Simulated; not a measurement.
**Run report: BN, geometry relaxation (part 1 of 2)**

BN (slab, 4 atoms in the cell), computed with DFT, PBE, dispersion d3bj, plane waves, PAW, spin-polarised.

The structure derives from an entry of the Crystallography Open Database. Some settings of this run were made unusual or wrong on purpose. The input holds or restrains some coordinates.

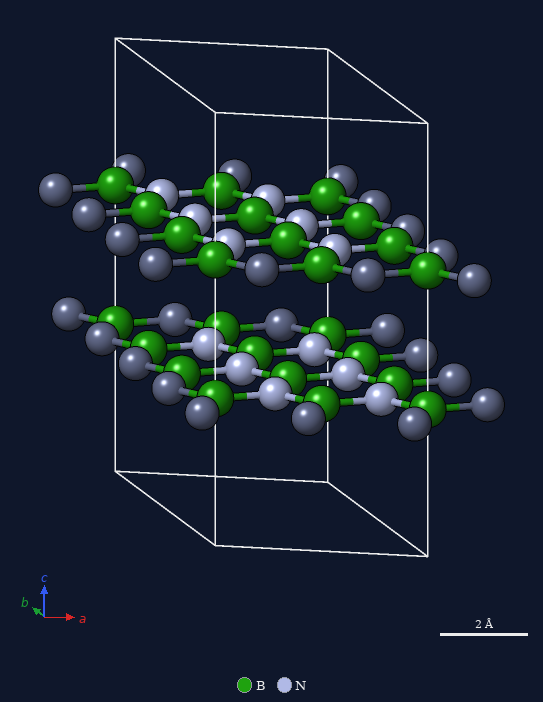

**Figure 1.** The structure as given in the input (ball-and-stick view of the 2 × 3 repeat of the cell, with the vacuum cut short, seen slightly off an axis; neighbours outside the cell are drawn fainter). An atom can appear more than once, as a periodic image. Near neighbours in the periodic cell (some may lie outside the picture): B has 3 N at 1.45 Å; N has 3 B at 1.45 Å.

**The input**
```yaml
crystal:
  lattice:
    - [2.5087620658, 0.0, 0.0]
    - [-1.2543810329, 2.172651681, 0.0]
    - [0.0, 0.0, 32.6]
  atoms:
    - { symbol: B, position: [0.0, 0.0, 0.4493865031] }
    - { symbol: "N", position: [0.6666666667, 0.3333333333, 0.4493865031] }
    - { symbol: B, position: [0.0, 0.0, 0.5506134969] }
    - { symbol: "N", position: [0.3333333333, 0.6666666667, 0.5506134969] }
  periodic: [true, true, false]
basis:
  ecutwfc: 420
kpoints:
  mp_grid: { grid: [12, 12, 1] }
hamiltonian:
  xc: pbe
  dispersion: d3bj
scf:
  occupations: { method: gaussian, width: 0.02 }
  max_iter: 100
output:
  forces: true
  eigenvalues: true
  stress: true
relax:
  adjacent_minimum: "off"
  f_tol: 0.01
  max_steps: 50
  constraints: [{ sites: [0, 2], fix: xy }]
magnetization:
  spin_polarized: true
  initial_magnetization: 7
```

Launched with:
```bash
dft run input.yaml --threads 1 --pin off --max-ram 3072MiB --backend cpu --events-out ev --progress --plain --runs-dir out
```

**Log**
```
Warning: output.stress: scf.convergence.dr2_threshold = 1e-7 eV (the SCF's general default) is looser than the 4e-10 eV advised for a printed stress (1e-10 eV for each atom of the cell: 4). What an SCF threshold leaves in a stress goes as its square root, and in the free energy as the threshold itself, and one threshold admits the most on a small cell: of the crystals measured, under no hybrid functional and no lock of the moments, on runs that ended without the residual-converged pass, on stresses that held no estimate of that error, the worst erred by over 100 MPa in a component at 1e-7 eV an atom and by under 5 at 1e-10. Every solve of this run answers to scf.convergence.dr2_threshold, and the tensor of one is reported: a single SCF on the reported geometry and on this run's grids (its basis.xc_grid and basis.ecutrho_ratio typed), with scf.convergence.dr2_threshold at 4e-10 eV or tighter, prints it and tightens no other solve. Else set scf.convergence.dr2_threshold to 4e-10 eV or tighter. The threshold is an SCF's pass mark: one that does not reach it within its budget of iterations ends unconverged, or closes short of it on a stop that the run arms, and scf.convergence.dr2_threshold's page says what that costs each kind of run
The last accepted step is kept in [file] (removed where the run ends without a failure and the disk answers)
Engine: dft, aarch64-unknown-linux-gnu
Pseudopotentials: kind: paw
Pseudopotential: B, paw, valence charge 3, recommended cutoff 420 eV (normal), B.paw
Pseudopotential: N, paw, valence charge 5, recommended cutoff 420 eV (normal), N.paw
Functional definition: PBE
  parameter kappa = 0.804
  parameter beta = 0.06672455060314922
  exchange = pbe_x(kappa = kappa, mu = beta*pi^2/3)
  correlation = pbe_c(beta = beta)
Crystal: 4 atoms, lattice volume = 177.692 Å³
Basis set: ecut = 420 eV, 3475 PW (Γ), exchange–correlation on 36×36×450 points (8 copies of the dense FFT grid, shifted against one another)
Bands: 16, of which v1, the nominal top of the filled ones, is band 8 counted from 1 (7 counted from 0)
Symmetry: 12 space group operations
Space group: P-3m1 (ITA 164), of the structure as read, at distance tolerance 5.6e-5 Å
Magnetic group: BNS 164.85 (UNI 1315), of the structure as read, at distance tolerance 5.6e-5 Å
k-points: 19 of 144
Non-local potential: B, projectors of the file, l = 0: 2, l = 1: 2, l = 2: 1
Non-local potential: N, projectors of the file, l = 0: 2, l = 1: 2, l = 2: 1
PAW form: soft (Blöchl's): semilocal exchange-correlation on the pseudo side does not see the compensation charge
PAW one-centre angular grid: B, 110 points (default); XC on 64 Gauss nodes
PAW one-centre angular grid: N, 110 points (default); XC on 64 Gauss nodes
Initial density: superposition of atomic densities (neutral atoms: chi_scale 0, normalization atom)
Starting moments: Σ|m| = 7 μB on 4 of 4 sites
Initial wavefunctions: pseudopotential atomic-orbital guess
Functional: x = pbe(κ = 0.804, μ = 0.2195149727645171), c = pbe(β = 0.06672455060314922)
SCF iter   1: F=—  HF=-1051.595484 eV  |F-HF|=—  |Δ(HF+E_count)|=         —  Δρ=3.02e-2 (↑2.73e-2 ↓3.02e-2)  dr2=1.90e0  dr2_m=8.20e-1  M=7.000 μB ∫|m|=7.001 μB  β_m=1.00  ethr=3.10e-3  ⟨swp⟩=12.7  Hψ=5892  notcnv=0
preconditioner: auto → Resta (q_TF=auto, 1.827 Å⁻¹)  ε∞=1.4  [insulator: Δε(μ)=0.026 eV  Ē_g=14.034 eV  σ=0.020 eV  W_gap=0.60  n_scr=18 (ndim 8)  ℏωp=9.0 eV  f_vac=0.759  D(μ)=4.03/eV (n_scr^D=20)  ε∞_Penn≈1.4  vacuum switching on, ρ_ref=1.4e-2 e/Å³]
spin=Collinear: Resta preconditioning applied to the charge; magnetization (m = ρ↑ − ρ↓) channel mixes plain (no charge-response kernel on spin).
SCF iter   2: F=—  HF=-1082.988368 eV  |F-HF|=—  |Δ(HF+E_count)|=         —  Δρ=8.51e-2 (↑5.35e-2 ↓8.51e-2)  dr2=8.41e0  dr2_m=6.40e0  M=0.000 μB ∫|m|=0.352 μB  β_m=0.30  ethr=3.10e-3  ⟨swp⟩=3.7  Hψ=1741  notcnv=0  defer=66
Mixer restart at iter 2: flushing history
SCF iter   3: F=—  HF=-1083.157555 eV  |F-HF|=—  |Δ(HF+E_count)|=   1.69e-1  Δρ=5.16e-2 (↑4.28e-2 ↓5.16e-2)  dr2=1.53e0  dr2_m=3.30e0  M=0.000 μB ∫|m|=0.248 μB  β_m=0.30  ethr=3.10e-3  ⟨swp⟩=5.3  Hψ=2123  notcnv=0  defer=106
SCF iter   4: F=—  HF=-1083.998911 eV  |F-HF|=—  |Δ(HF+E_count)|=   8.41e-1  Δρ=3.48e-2 (↑3.48e-2 ↓3.12e-2)  dr2=2.39e-1  dr2_m=1.67e0  M=0.000 μB ∫|m|=0.184 μB  β_m=0.30  ethr=3.10e-3  ⟨swp⟩=4.1  Hψ=1560  notcnv=0  defer=110
SCF iter   5: F=—  HF=-1084.599251 eV  |F-HF|=—  |Δ(HF+E_count)|=   6.00e-1  Δρ=2.28e-2 (↑2.20e-2 ↓2.28e-2)  dr2=1.46e-2  dr2_m=8.14e-1  M=0.000 μB ∫|m|=0.140 μB  β_m=0.30  ethr=1.49e-3  ⟨swp⟩=4.4  Hψ=1450  notcnv=0  defer=103
SCF iter   6: F=—  HF=-1084.922728 eV  |F-HF|=—  |Δ(HF+E_count)|=   3.23e-1  Δρ=1.63e-2 (↑1.63e-2 ↓1.55e-2)  dr2=2.77e-3  dr2_m=4.11e-1  M=0.000 μB ∫|m|=0.104 μB  β_m=0.30  ethr=9.15e-5  ⟨swp⟩=4.1  Hψ=1623  notcnv=0  defer=103
SCF iter   7: F=—  HF=-1085.085546 eV  |F-HF|=—  |Δ(HF+E_count)|=   1.63e-1  Δρ=1.14e-2 (↑1.13e-2 ↓1.14e-2)  dr2=1.11e-4  dr2_m=2.08e-1  M=0.000 μB ∫|m|=0.077 μB  β_m=0.30  ethr=1.73e-5  ⟨swp⟩=3.8  Hψ=1395  notcnv=0  defer=100
Mixer restart at iter 7: flushing history
spin-set hold released at iteration 7 (site moments contracting): the magnetisation degrees of freedom join the quasi-Newton model from the next iteration; the mixer history was flushed
SCF iter   8: F=—  HF=-1085.167207 eV  |F-HF|=—  |Δ(HF+E_count)|=   8.17e-2  Δρ=8.09e-3 (↑8.04e-3 ↓8.09e-3)  dr2=4.40e-5  dr2_m=1.06e-1  M=0.000 μB ∫|m|=0.058 μB  β_m=0.65  ethr=6.91e-7  ⟨swp⟩=4.3  Hψ=1711  notcnv=0  defer=100
SCF iter   9: F=—  HF=-1085.251844 eV  |F-HF|=—  |Δ(HF+E_count)|=   8.46e-2  Δρ=3.01e-4 (↑2.36e-4 ↓3.01e-4)  dr2=7.48e-5  dr2_m=1.01e-4  M=0.000 μB ∫|m|=0.005 μB  β_m=0.72  ethr=2.75e-7  ⟨swp⟩=5.1  Hψ=2101  notcnv=0  defer=100
SCF iter  10: F=—  HF=-1085.252236 eV  |F-HF|=—  |Δ(HF+E_count)|=   3.92e-4  Δρ=1.46e-4 (↑1.46e-4 ↓9.26e-5)  dr2=4.71e-5  dr2_m=1.28e-5  M=0.000 μB ∫|m|=0.002 μB  β_m=0.69  ethr=2.75e-7  ⟨swp⟩=2.8  Hψ=1167  notcnv=0  defer=99
SCF iter  11: F=—  HF=-1085.252241 eV  |F-HF|=—  |Δ(HF+E_count)|=   5.11e-6  Δρ=5.74e-5 (↑3.98e-5 ↓5.74e-5)  dr2=3.86e-6  dr2_m=2.98e-6  M=0.000 μB ∫|m|=0.001 μB  β_m=0.72  ethr=2.75e-7  ⟨swp⟩=2.3  Hψ=881  notcnv=0  defer=99
SCF iter  12: F=—  HF=-1085.252245 eV  |F-HF|=—  |Δ(HF+E_count)|=   4.40e-6  Δρ=1.36e-5 (↑1.03e-5 ↓1.36e-5)  dr2=2.48e-7  dr2_m=2.06e-7  M=0.000 μB ∫|m|=0.000 μB  β_m=0.69  ethr=1.56e-8  ⟨swp⟩=18.3  Hψ=6165  notcnv=0
SCF iter  13: F=—  HF=-1085.252246 eV  |F-HF|=—  |Δ(HF+E_count)|=   3.36e-7  Δρ=2.76e-6 (↑1.86e-6 ↓2.76e-6)  dr2=3.85e-9  dr2_m=8.04e-9  M=0.000 μB ∫|m|=0.000 μB  β_m=0.78  ethr=1.55e-9  ⟨swp⟩=6.1  Hψ=2607  notcnv=0
SCF iter  14: F=-1085.252246 eV  HF=-1085.252246 eV  |F-HF|=3.10e-10  |Δ(HF+E_count)|=   1.64e-8  Δρ=4.26e-7 (↑2.45e-7 ↓4.26e-7)  dr2=5.00e-10  dr2_m=5.57e-11  M=0.000 μB ∫|m|=0.000 μB  ethr=2.41e-11  ⟨swp⟩=4.7  Hψ=2087  notcnv=0
WARN: the starting moments were not kept: the SCF closed with an absolute magnetisation of 5.8e-6 μB, where they sum to 7 μB in size (4 sites). That is at most 0.1 of that sum. Measured as dr2_m measures the in/out step, that magnetisation stands 5.9e-12 eV from none, at or under the dr2_threshold of 2.5e-6 eV: it is no larger than a step whose dr2_m would equal this threshold. The system may hold no moment; this SCF shows only that its start led to no more than that. To try another start: raise the starting moments (crystal.atoms[].spin, magnetization.per_species, magnetization.initial_magnetization, or on a non-collinear deck that types none of these the spinor_matrix: blocks that start its atoms; where the total moment is fixed, keep their sum and leave initial_magnetization as it is; typed ones take the place of any that the run laid by itself, positive ones on a crystal's lanthanoids without a Hubbard term where scf.initial_density.shell_occupations: [] is typed) or, if the notice of its spin-set hold's release reads "site moments contracting" or "site moments show no strong build", lengthen the hold (scf.mixing.spin_hold: { on: { confirm: 4 } }). Each may lead to a state that holds a moment. A second SCF, from the converged charge density, with the starting moments and any scf.initial_density.shell_occupations laid on it anew, would have followed, and was not run: the deck does not ask for one (magnetization.retry_lost_moments is false, the default). To let it run, set magnetization.retry_lost_moments: true and run the deck again, where that key's refused combinations let it; where memory then withholds it, that run's warning says so.
SCF 1 converged in 14 iterations: F = -1085.252246 eV  dr2 = 5.00e-10
  greatest PAW one-centre occupation: 0.797 electrons in one spin orbital (limit 2), on the N atom at site 3 (counted from 0), in its partial waves of l = 0
relax step   1: F+E_penalty+E_count = -1085.25224577 eV  Δ(F+E_penalty+E_count) = +0.000e0 eV  max|allowed force component| = 2.537e-2 eV/Å  Δτ_max = 0.0000 Å  (14 SCF iters, dr2 threshold 2.50e-6 eV, accepted)
Initial density: handed on by an earlier stage of this run
Starting moments: Σ|m| = 7 μB on 4 of 4 sites; this step starts from the density that it was given
Initial wavefunctions: those handed on with the density
iter 1 solved again at ethr=2.74e-3 eV; its pass at ethr=3.10e-3 eV (dr2=4.38e-1 eV) is discarded
SCF iter   1: F=—  HF=-1085.169307 eV  |F-HF|=—  |Δ(HF+E_count)|=         —  Δρ=1.57e-2 (↑7.17e-3 ↓1.57e-2)  dr2=4.43e-1  dr2_m=1.52e-1  M=0.000 μB ∫|m|=0.181 μB  β_m=0.30  ethr=2.74e-3  ⟨swp⟩=1.2  Hψ=3958  notcnv=0  defer=4
preconditioner: auto → Resta (q_TF=auto, 1.827 Å⁻¹)  ε∞=1.5  [insulator: Δε(μ)=4.250 eV  Ē_g=16.358 eV  σ=0.020 eV  W_gap=1.00  n_scr=18 (ndim 8)  ℏωp=11.1 eV  f_vac=0.763  D(μ)=0.00/eV (n_scr^D=0)  ε∞_Penn≈1.5  vacuum switching on, ρ_ref=1.9e-2 e/Å³]
spin=Collinear: Resta preconditioning applied to the charge; magnetization (m = ρ↑ − ρ↓) channel mixes plain (no charge-response kernel on spin).
SCF iter   2: F=—  HF=-1085.150785 eV  |F-HF|=—  |Δ(HF+E_count)|=   1.85e-2  Δρ=1.02e-2 (↑5.97e-3 ↓1.02e-2)  dr2=8.71e-2  dr2_m=8.38e-2  M=0.000 μB ∫|m|=0.136 μB  β_m=0.46  ethr=2.74e-3  ⟨swp⟩=2.8  Hψ=943  notcnv=0  defer=4
SCF iter   3: F=—  HF=-1085.229704 eV  |F-HF|=—  |Δ(HF+E_count)|=   7.89e-2  Δρ=3.58e-3 (↑2.96e-3 ↓3.58e-3)  dr2=5.81e-3  dr2_m=1.50e-2  M=0.000 μB ∫|m|=0.057 μB  β_m=0.64  ethr=5.45e-4  ⟨swp⟩=3.3  Hψ=1074  notcnv=0  defer=85
SCF iter   4: F=—  HF=-1085.250794 eV  |F-HF|=—  |Δ(HF+E_count)|=   2.11e-2  Δρ=2.95e-4 (↑2.95e-4 ↓2.64e-4)  dr2=1.52e-4  dr2_m=7.44e-5  M=0.000 μB ∫|m|=0.006 μB  β_m=0.70  ethr=3.63e-5  ⟨swp⟩=3.6  Hψ=1390  notcnv=0  defer=103
SCF iter   5: F=—  HF=-1085.250917 eV  |F-HF|=—  |Δ(HF+E_count)|=   1.24e-4  Δρ=1.38e-4 (↑1.38e-4 ↓1.18e-4)  dr2=7.55e-5  dr2_m=5.28e-6  M=0.000 μB ∫|m|=0.002 μB  β_m=0.61  ethr=9.49e-7  ⟨swp⟩=3.1  Hψ=999  notcnv=0  defer=103
SCF iter   6: F=—  HF=-1085.250805 eV  |F-HF|=—  |Δ(HF+E_count)|=   1.13e-4  Δρ=3.61e-5 (↑3.61e-5 ↓2.47e-5)  dr2=1.06e-6  dr2_m=1.12e-6  M=0.000 μB ∫|m|=0.001 μB  β_m=0.72  ethr=4.72e-7  ⟨swp⟩=2.4  Hψ=1088  notcnv=0  defer=103
iter 7 did not close the SCF: its close was put off for a magnetic moment that had not settled (scf_convergence_deferred on its scf_iter line)
SCF iter   7: F=-1085.250808 eV  HF=-1085.250807 eV  |F-HF|=1.36e-7  |Δ(HF+E_count)|=   2.79e-6  Δρ=8.80e-6 (↑8.80e-6 ↓6.87e-6)  dr2=3.65e-8  dr2_m=9.28e-8  M=0.000 μB ∫|m|=0.000 μB  β_m=0.86  ethr=6.25e-10  ⟨swp⟩=16.6  Hψ=4589  notcnv=0
iter 8 did not close the SCF: its close was put off for a magnetic moment that had not settled (scf_convergence_deferred on its scf_iter line)
SCF iter   8: F=-1085.250808 eV  HF=-1085.250808 eV  |F-HF|=4.00e-9  |Δ(HF+E_count)|=   1.99e-7  Δρ=1.56e-6 (↑1.56e-6 ↓1.34e-6)  dr2=7.58e-10  dr2_m=3.31e-9  M=0.000 μB ∫|m|=0.000 μB  β_m=0.93  ethr=2.28e-10  ⟨swp⟩=5.3  Hψ=2776  notcnv=0
iter 9 did not close the SCF: its close was put off for a magnetic moment that had not settled (scf_convergence_deferred on its scf_iter line)
SCF iter   9: F=-1085.250808 eV  HF=-1085.250808 eV  |F-HF|=5.91e-12  |Δ(HF+E_count)|=   5.78e-9  Δρ=1.60e-7 (↑1.04e-7 ↓1.60e-7)  dr2=4.10e-11  dr2_m=1.89e-11  M=0.000 μB ∫|m|=0.000 μB  β_m=0.90  ethr=4.74e-12  ⟨swp⟩=3.1  Hψ=2299  notcnv=0
SCF iter  10: F=-1085.250808 eV  HF=-1085.250808 eV  |F-HF|=1.61e-11  |Δ(HF+E_count)|=  1.43e-11  Δρ=2.00e-8 (↑2.00e-8 ↓1.41e-8)  dr2=1.83e-13  dr2_m=3.93e-13  M=0.000 μB ∫|m|=0.000 μB  ethr=1.00e-12  ⟨swp⟩=2.0  Hψ=2117  notcnv=0
the starting moments were not kept: the SCF closed with an absolute magnetisation of 5.0e-7 μB, where they sum to 7 μB in size (4 sites). That is at most 0.1 of that sum. Measured as dr2_m measures the in/out step, that magnetisation stands 4.9e-14 eV from none, at or under the dr2_threshold of 1.0e-7 eV: it is no larger than a step whose dr2_m would equal this threshold.
SCF 2 converged in 10 iterations: F = -1085.250808 eV  dr2 = 1.83e-13
relax step   2: F+E_penalty+E_count = -1085.25080768 eV  Δ(F+E_penalty+E_count) = +1.438e-3 eV  max|allowed force component| = 2.449e-2 eV/Å  Δτ_max = 0.1132 Å  (10 SCF iters, rejected (line search))
iter 1 solved again at ethr=1.50e-3 eV; its pass at ethr=3.10e-3 eV (dr2=2.41e-1 eV) is discarded
```

Cost: the run behind this (4 atoms in its input) took 40 s of wall time on one thread (processor not recorded). The program was a development build.
